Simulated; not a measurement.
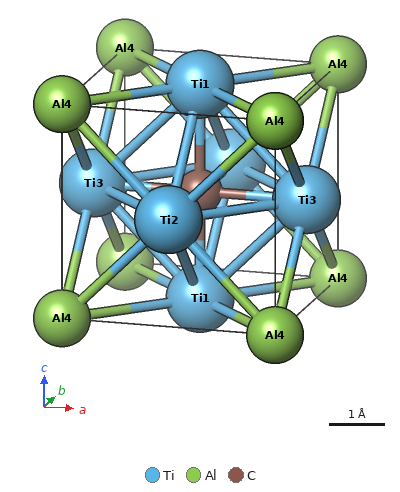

**Figure 1.** The structure of run 1 (ball-and-stick view of the cell of the calculation, seen slightly off an axis; atoms are numbered from 1 in the order of the input).

**Ti3AlC: a failed or faulty run and its cure**

System: Ti3AlC (Pm-3m, 5 atoms in the cell).
Method of run 1: DFT, PBEsol, plane waves, PAW, no spin polarisation.

The structure derives from a Materials Project entry. Some settings of this run were made unusual or wrong on purpose. Text and figures count atoms from 1; the logs count them from 0 in places.

## Input file, run 1
```yaml
crystal:
  lattice:
    - [4.0817438016, 0.0, 0.0]
    - [0.0, 4.0817438016, 0.0]
    - [0.0, 0.0, 4.0817438016]
  atoms:
    - { symbol: Ti, position: [0.5, 0.5, 0.0] }
    - { symbol: Ti, position: [0.5, 0.0, 0.5] }
    - { symbol: Ti, position: [0.0, 0.5, 0.5] }
    - { symbol: Al, position: [0.0, 0.0, 0.0] }
    - { symbol: C, position: [0.5, 0.5, 0.5] }
basis:
  ecutwfc: 420
kpoints:
  mp_grid: { grid: [10, 10, 10] }
hamiltonian:
  xc: pbesol
scf:
  occupations: { method: fermi_dirac, width: 1.0 }
  max_iter: 50
output:
  forces: true
  eigenvalues: true
  stress: true
relax:
  adjacent_minimum: "off"
  f_tol: 0.001
  max_steps: 60
  cell: { stress_tol: 0.02, p_target: 25.0 }
```

Command:
```bash
dft run input.yaml --threads 2 --pin off --max-ram 7168MiB --backend cpu --events-out ev --progress --plain --runs-dir out
```

Hardware: 2 threads of Intel Xeon (Granite Rapids), 32 GiB of memory available, shared host.

## Output, shortened to warnings, some set-up lines, iterations and results (run 1)
```
Basis set: ecut = 420 eV, 1357 PW (Γ), exchange–correlation on 60×60×60 points (8 copies of the dense FFT grid, shifted against one another)
Symmetry: 48 space group operations
k-points: 56 of 1000
Initial density: superposition of atomic densities (neutral atoms: chi_scale 0, normalization atom), corrected by the library's trained network
[...]
SCF iter   1: F=—  HF=-8202.033947 eV  |F-HF|=—  |Δ(HF+E_count)|=         —  Δρ=3.10e-2  dr2=8.73e-1  ethr=1.77e-3  ⟨swp⟩=5.2  Hψ=8319  notcnv=0
SCF iter   2: F=—  HF=-8201.901047 eV  |F-HF|=—  |Δ(HF+E_count)|=   1.33e-1  Δρ=1.68e-2  dr2=2.73e-1  ethr=1.77e-3  ⟨swp⟩=1.0  Hψ=2576  notcnv=0
SCF iter   3: F=—  HF=-8201.840031 eV  |F-HF|=—  |Δ(HF+E_count)|=   6.10e-2  Δρ=2.06e-3  dr2=4.16e-3  ethr=6.36e-4  ⟨swp⟩=2.1  Hψ=2513  notcnv=0
SCF iter   4: F=—  HF=-8201.839449 eV  |F-HF|=—  |Δ(HF+E_count)|=   5.82e-4  Δρ=4.76e-4  dr2=1.61e-4  ethr=9.67e-6  ⟨swp⟩=2.5  Hψ=3168  notcnv=0
SCF iter   5: F=—  HF=-8201.839427 eV  |F-HF|=—  |Δ(HF+E_count)|=   2.19e-5  Δρ=7.82e-5  dr2=8.94e-6  ethr=3.75e-7  ⟨swp⟩=2.3  Hψ=3207  notcnv=0
[... 43 lines ...]
SCF iter   8: F=-8201.677180 eV  HF=-8201.677180 eV  |F-HF|=0.00e0  |Δ(HF+E_count)|=    0.00e0  Δρ=4.22e-8  dr2=6.64e-13  ethr=1.00e-12  ⟨swp⟩=1.0  Hψ=2128  notcnv=0
SCF iter   9: F=-8201.677180 eV  HF=-8201.677180 eV  |F-HF|=0.00e0  |Δ(HF+E_count)|=  1.82e-12  Δρ=8.38e-9  dr2=2.01e-14  ethr=1.00e-12  ⟨swp⟩=1.0  Hψ=2128  notcnv=0
SCF iter  10: F=-8201.677180 eV  HF=-8201.677180 eV  |F-HF|=0.00e0  |Δ(HF+E_count)|=  1.82e-12  Δρ=1.57e-9  dr2=3.77e-16  ethr=1.00e-12  ⟨swp⟩=2.0  Hψ=4913  notcnv=0
SCF 6 converged in 10 iterations: F = -8201.677180 eV  dr2 = 3.77e-16
relax step   6: F+E_penalty+E_count = -8201.67718016 eV  Δ(F+E_penalty+E_count) = +0.000e0 eV  max|allowed force component| = 1.198e-29 eV/Å  Δτ_max = 0.0000 Å  P = +25.000 …
basis re-selected at this cell: Δ(F+E_penalty+E_count) = +0.000e0 eV, ΔP = -0.000 GPa vs the last step (what re-selecting the basis moved, of the pressure what is left beyond the Pulay correction that the steps carried, after the strain that the cell walked since its last selection, with what the …
SCF converged after 10 iterations
Free energy (F): -8201.677180 eV
Harris-Foulkes:  -8201.677180 eV  (|F-HF|=0.00e0)
Internal energy: -8190.225657 eV  (E = F + TS)
E sigma→0 (E₀):  -8195.951419 eV
Entropy (-TS):   -11.451523 eV (-2290.305 meV/atom)
Fermi energy:    13.347552 eV
--- Per-component energies (eV) ---
  E_band       = -402.018809
  E_kinetic    = 949.677791
  E_local      = -2981.399574  (includes V_loc(G=0)·N_el)
  E_nonlocal   = 70.346357
  E_hartree    = 1273.134845
  E_xc         = -382.588945
  E_vxc        = -460.162498  (∫ρ·V_xc dr)
  E_paw        = -3621.110225  (= ΣΔE_a)
  E_vpaw       = -526.750886  (= ΣTr[D̂ρ^β])
  E_aug_tail   = 0.000309  (compensation charges beyond the density's cutoff)
  E_ewald      = -3498.744608
  E_core_change = 0.458392  (= ΣΔE_core)
  E_smearing   = -11.451523  (= −TS)
  E_closure    = -0.000000  (closes the sum)
  Σ components = -8201.677180   (vs F -8201.677180, Δ=0.00e0)
--- Forces (eV/Å), atoms counted from 1 ---
  atom   1  Ti    -0.00000000    -0.00000000     0.00000000
  atom   2  Ti    -0.00000000     0.00000000    -0.00000000
  atom   3  Ti     0.00000000     0.00000000     0.00000000
  atom   4  Al    -0.00000000     0.00000000    -0.00000000
  atom   5  C      0.00000000    -0.00000000    -0.00000000
  max |Σ_I F_I| component: 1.90e-29 eV/Å
--- Stress (GPa, compression-positive) ---
       24.999751      -0.000000      -0.000000
       -0.000000      24.999751      -0.000000
       -0.000000      -0.000000      24.999751
  P = ⅓ Tr σ = 24.9998 GPa (249.998 kbar)
--- Relaxed structure (4 steps of the walk, 4 accepted, 2 SCFs on fresh bases) ---
  F+E_penalty+E_count = -8201.67718016 eV   max|allowed force component| = 1.198e-29 eV/Å   (the final SCF, on the basis selected at the relaxed cell)
  cell:  # Å, volume = 66.8920 Å³
    - [4.059364926162714, -5.221075708612272e-34, 6.469920906925869e-35]
    - [-5.221075708612272e-34, 4.059364926162714, 2.5679065925163143e-34]
    - [6.469920906925869e-35, 2.5679065925163143e-34, 4.059364926162714]
  atoms:
[...]
```

What went wrong, and how is the input to be mended?

This input holds a deliberate fault: a smearing of electronvolts (`scf.occupations`). So wide a smearing fills empty bands and washes out gaps and moments. The run converged all the same; its numbers are those of the faulty input and shouldn't be used. Results are sensitive to the k-point mesh.

A run of the same system that converges differs from this input as follows (lines with − go, lines with + come):
```diff
-  occupations: { method: fermi_dirac, width: 1.0 }
-  max_iter: 50
+  occupations: { method: fermi_dirac, width: 0.15 }
```

## Output, shortened to warnings, some set-up lines, iterations and results (run 2)
```
Basis set: ecut = 420 eV, 1357 PW (Γ), exchange–correlation on 60×60×60 points (8 copies of the dense FFT grid, shifted against one another)
Symmetry: 48 space group operations
k-points: 56 of 1000
Initial density: superposition of atomic densities (neutral atoms: chi_scale 0, normalization atom), corrected by the library's trained network
[...]
SCF iter   1: F=—  HF=-8196.193880 eV  |F-HF|=—  |Δ(HF+E_count)|=         —  Δρ=9.82e-3  dr2=9.83e-2  ethr=1.77e-3  ⟨swp⟩=4.9  Hψ=6397  notcnv=0
SCF iter   2: F=—  HF=-8196.173826 eV  |F-HF|=—  |Δ(HF+E_count)|=   2.01e-2  Δρ=3.81e-3  dr2=1.49e-2  ethr=2.29e-4  ⟨swp⟩=2.0  Hψ=2150  notcnv=0
SCF iter   3: F=—  HF=-8196.170215 eV  |F-HF|=—  |Δ(HF+E_count)|=   3.61e-3  Δρ=6.72e-4  dr2=3.01e-4  ethr=3.47e-5  ⟨swp⟩=2.0  Hψ=1986  notcnv=0
SCF iter   4: F=—  HF=-8196.170175 eV  |F-HF|=—  |Δ(HF+E_count)|=   3.97e-5  Δρ=2.67e-4  dr2=3.01e-5  ethr=6.99e-7  ⟨swp⟩=2.0  Hψ=1933  notcnv=0
SCF iter   5: F=—  HF=-8196.170083 eV  |F-HF|=—  |Δ(HF+E_count)|=   9.23e-5  Δρ=3.53e-5  dr2=7.01e-7  ethr=7.00e-8  ⟨swp⟩=2.0  Hψ=2107  notcnv=0
[... 61 lines ...]
SCF iter  11: F=-8195.670588 eV  HF=-8195.670588 eV  |F-HF|=0.00e0  |Δ(HF+E_count)|=  1.82e-12  Δρ=2.19e-9  dr2=3.89e-15  ethr=1.00e-12  ⟨swp⟩=1.0  Hψ=1568  notcnv=0  recentre
SCF iter  12: F=-8195.670588 eV  HF=-8195.670588 eV  |F-HF|=1.82e-12  |Δ(HF+E_count)|=  1.82e-12  Δρ=6.59e-10  dr2=3.07e-16  ethr=1.00e-12  ⟨swp⟩=1.0  Hψ=1568  notcnv=0
SCF iter  13: F=-8195.670588 eV  HF=-8195.670588 eV  |F-HF|=0.00e0  |Δ(HF+E_count)|=  1.82e-12  Δρ=5.57e-10  dr2=2.73e-16  ethr=1.00e-12  ⟨swp⟩=2.0  Hψ=3560  notcnv=0
SCF 8 converged in 13 iterations: F = -8195.670588 eV  dr2 = 2.73e-16
relax step   8: F+E_penalty+E_count = -8195.67058772 eV  Δ(F+E_penalty+E_count) = -3.638e-12 eV  max|allowed force component| = 1.037e-29 eV/Å  Δτ_max = 0.0000 Å  P = +25.000 …
basis re-selected at this cell: Δ(F+E_penalty+E_count) = -3.638e-12 eV, ΔP = -0.000 GPa vs the last step (what re-selecting the basis moved, of the pressure what is left beyond the Pulay correction that the steps carried, after the strain that the cell walked since its last selection, with what the …
SCF converged after 13 iterations
Free energy (F): -8195.670588 eV
Harris-Foulkes:  -8195.670588 eV  (|F-HF|=0.00e0)
Internal energy: -8195.472351 eV  (E = F + TS)
E sigma→0 (E₀):  -8195.571469 eV
Entropy (-TS):   -0.198237 eV (-39.647 meV/atom)
Fermi energy:    14.362920 eV
--- Per-component energies (eV) ---
  E_band       = -380.281518
  E_kinetic    = 951.124519
  E_local      = -2867.285407  (includes V_loc(G=0)·N_el)
  E_nonlocal   = 65.051432
  E_hartree    = 1229.735696
  E_xc         = -385.901938
  E_vxc        = -464.513322  (∫ρ·V_xc dr)
  E_paw        = -3619.324620  (= ΣΔE_a)
  E_vpaw       = -524.130491  (= ΣTr[D̂ρ^β])
  E_aug_tail   = 0.000360  (compensation charges beyond the density's cutoff)
  E_ewald      = -3569.330785
  E_core_change = 0.458392  (= ΣΔE_core)
  E_smearing   = -0.198237  (= −TS)
  E_closure    = -0.000000  (closes the sum)
  Σ components = -8195.670588   (vs F -8195.670588, Δ=0.00e0)
--- Forces (eV/Å), atoms counted from 1 ---
  atom   1  Ti     0.00000000     0.00000000     0.00000000
  atom   2  Ti     0.00000000    -0.00000000     0.00000000
  atom   3  Ti    -0.00000000     0.00000000    -0.00000000
  atom   4  Al    -0.00000000    -0.00000000     0.00000000
  atom   5  C     -0.00000000    -0.00000000     0.00000000
  max |Σ_I F_I| component: 1.73e-29 eV/Å
--- Stress (GPa, compression-positive) ---
       24.999894       0.000000       0.000000
        0.000000      24.999894      -0.000000
        0.000000      -0.000000      24.999894
  P = ⅓ Tr σ = 24.9999 GPa (249.999 kbar)
--- Relaxed structure (6 steps of the walk, 6 accepted, 2 SCFs on fresh bases) ---
  F+E_penalty+E_count = -8195.67058772 eV   max|allowed force component| = 1.037e-29 eV/Å   (the final SCF, on the basis selected at the relaxed cell)
  cell:  # Å, volume = 63.0015 Å³
    - [3.9790879582664616, 2.4480375152484627e-33, -1.1553071945041661e-33]
    - [1.9344561967452e-33, 3.9790879582664616, 1.966053484895303e-34]
    - [-8.985165352525346e-34, 1.966053484895303e-34, 3.9790879582664616]
  atoms:
[...]
```

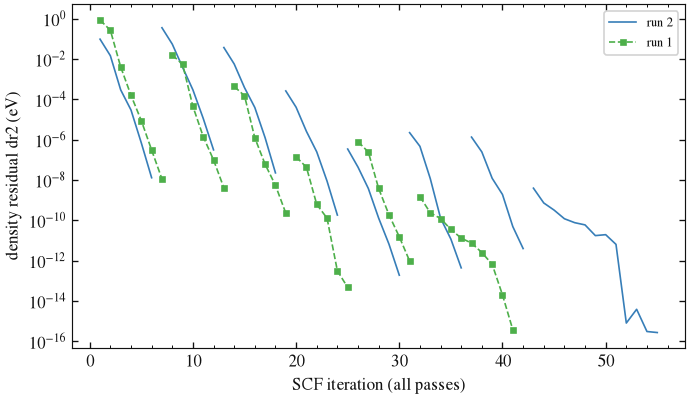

**Figure 2.** Convergence of the two runs: density residual dr2 against the SCF iteration. A break in a curve parts two SCF passes. Run 2 takes 55 iterations in all, and run 1 takes 41.

## The two runs side by side

```csv
quantity,run 1,run 2
outcome,converged,converged
free energy per atom (eV),−1640.3354,−1639.1341
"energy per atom, smearing taken to zero (eV)",−1639.1903,−1639.1143
gap on the mesh (eV),0.00,0.00
pressure (GPa),25.00,25.00
volume per atom (Å³),13.38,12.60
largest force (eV/Å),0.000,0.000
SCF iterations,41,55
irreducible k-points,56,56
wall time (shared host),13 s,15 s
```

The energy of run 2 (smearing taken to zero) is 76.0 meV per atom higher, which comes mainly from the change of smearing; a solver setting shouldn't move a converged energy. The volume per atom goes from 13.38 to 12.60 Å³. The free energy holds the term −TS of the smearing, so it falls as the width grows. The SCF takes 55 iterations over all geometry steps against 41.

Notes on run 2: Results are sensitive to the k-point mesh. The cell was relaxed to the target pressure of the input; what is minimised is then the enthalpy E + pV.
